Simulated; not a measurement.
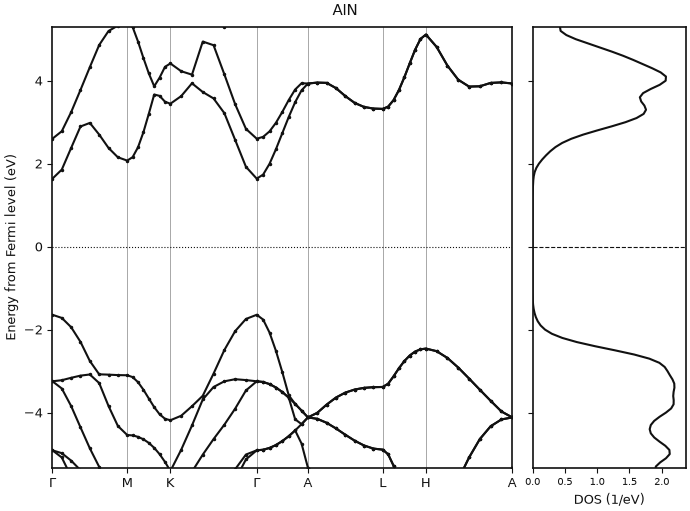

Band structure and density of states. Energies are counted from the Fermi level. The path runs straight from each named point to the next. The DOS curve is built from the levels of the k mesh with Gaussians 0.55 eV wide, which also blur the band edges; ripples of that width can come from the mesh.

System: AlN, space group P6_3/mmc, 4 atoms in the cell.

```cif
data_structure
_symmetry_space_group_name_H-M 'P6_3/mmc'
_symmetry_Int_Tables_number 194
_cell_length_a 3.3121
_cell_length_b 3.3121
_cell_length_c 4.1876
_cell_angle_alpha 90.000
_cell_angle_beta 90.000
_cell_angle_gamma 120.000
_cell_volume 39.78
loop_
_atom_site_label
_atom_site_type_symbol
_atom_site_symmetry_multiplicity
_atom_site_Wyckoff_symbol
_atom_site_fract_x
_atom_site_fract_y
_atom_site_fract_z
_atom_site_occupancy
Al1 Al 2 d 0.66667 0.33333 0.25000 1
N1 N 2 c 0.66667 0.33333 0.75000 1
```

Method: LDA, all-electron LAPW, no spin polarisation, no spin-orbit coupling, 9×9×7 k mesh.

Q: Read off the fundamental gap and say whether it is direct.

A: The material is gapped. The gap along this path is 3.28 eV and direct: both edges lie at Γ.

Q: How many bands meet at the valence-band top?

A: The top valence level at Γ is a single band, not degenerate (spin aside).

LDA, GGA and most meta-GGA functionals understate gaps. The cell is at −9 GPa in this functional. The usual form of AlN is wurtzite.

Time and hardware: the LDA band structure behind this (4 atoms in its input) needed 6.6 s of wall time on 2 threads of Intel Xeon Platinum 8488C (Sapphire Rapids), with a peak memory of 0.4 GiB. Command: `dft run input.yaml --threads 2 --pin off --max-ram 6144MiB --backend cpu --events-out ev --progress --plain --runs-dir out`. The host was shared, so the time is rough. The program was a development build.
